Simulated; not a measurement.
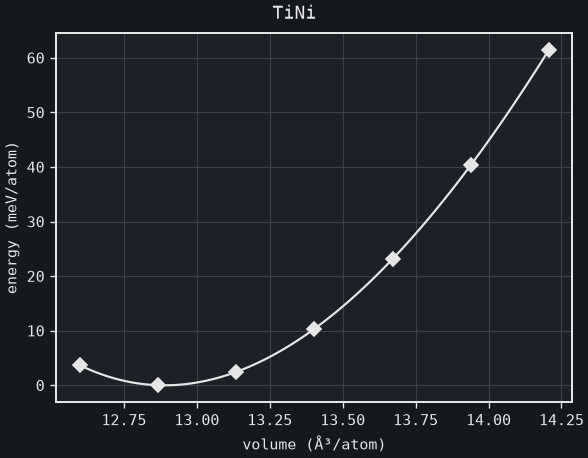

The plot gives the computed energy against volume for TiNi, space group P4/mmm (No. 123).

Cell as given: a = 2.736 Å, b = 2.736 Å, c = 3.581 Å, α = 90.00°, β = 90.00°, γ = 90.00°; 2 atoms.

Method: plane-wave DFT, collinear spins; energies at scaled volumes of the given cell, shape and fractions fixed, counted from the fit's minimum, third-order Birch-Murnaghan fit. Level: PBEsol, collinear spin.

| setting | value |
| --- | --- |
| k mesh | 10×10×8 |
| occupations | Fermi–Dirac |
| smearing width | 0.05 eV |
| potentials | built-in PAW |
| wave cutoff | 420 eV |
| density cutoff | 1680 eV |

Give the values behind the plot as a table.

```
volume (Å³/atom)  energy (meV/atom)
           12.60               3.69
           12.87               0.02
           13.13               2.45
           13.40              10.33
           13.67              23.12
           13.94              40.31
           14.21              61.44
```

Caveats: the atomic fractions, and in a volume scan the shape, are frozen while scaling, which makes layered, chain and framework solids too stiff.

Timing: the PBEsol equation of state behind this (2 atoms in its input) took 39 s of wall time on 2 threads of Arm Neoverse V2. The host was shared, and the program was a development build.
